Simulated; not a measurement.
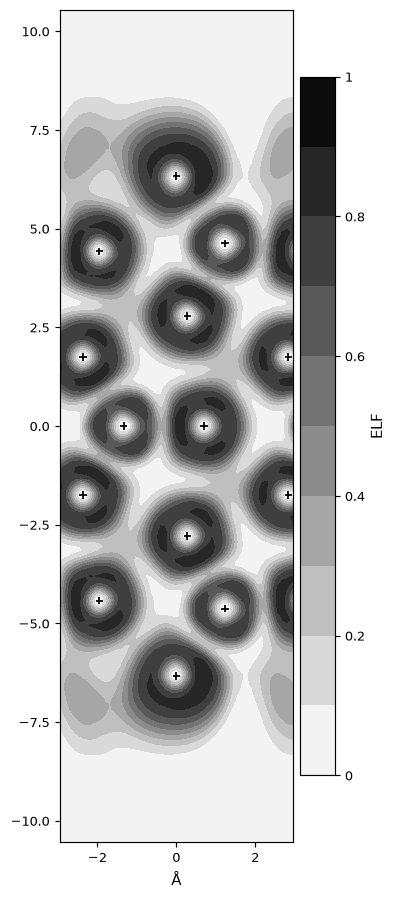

The ELF on a plane through atoms (crosses mark nuclei in the plane).

The calculation used an electronic-structure code, DFT r2SCAN, scalar-relativistic, plane waves, PAW.

Candidates:
A. Ti4Al5 (slab), a = 2.82 Å, b = 4.08 Å, c = 26.29 Å, α = 90.00°, β = 90.00°, γ = 90.00°. Not relaxed (largest force component 0.6 eV/Å); computed without spin polarisation.
B. TaN (slab), a = 2.91 Å, b = 5.20 Å, c = 27.54 Å, α = 90.00°, β = 90.00°, γ = 90.00°. 

### Which candidate gave the map?

Candidate B: TaN on the (100) plane of the calculation cell, a cut from vacuum to vacuum, which holds N and Ta. Ta–N (2.03 Å): the ELF peaks at about 0.85 in the valence shell of N, 0.6 Å from its nucleus, and is about 0.30 at the midpoint. Ta–N (2.07 Å): the ELF peaks at about 0.85 in the valence shell of N, 0.6 Å from its nucleus, and is about 0.30 at the midpoint (no localised pair shows between them).

Wall times: r2SCAN single point (9 atoms), 2.1 min on one thread; r2SCAN relaxation (18 atoms), 26 min on 2 threads. They ran on Arm Neoverse V1. This isn't a like-for-like benchmark. The hosts were shared, and the program was a development build.
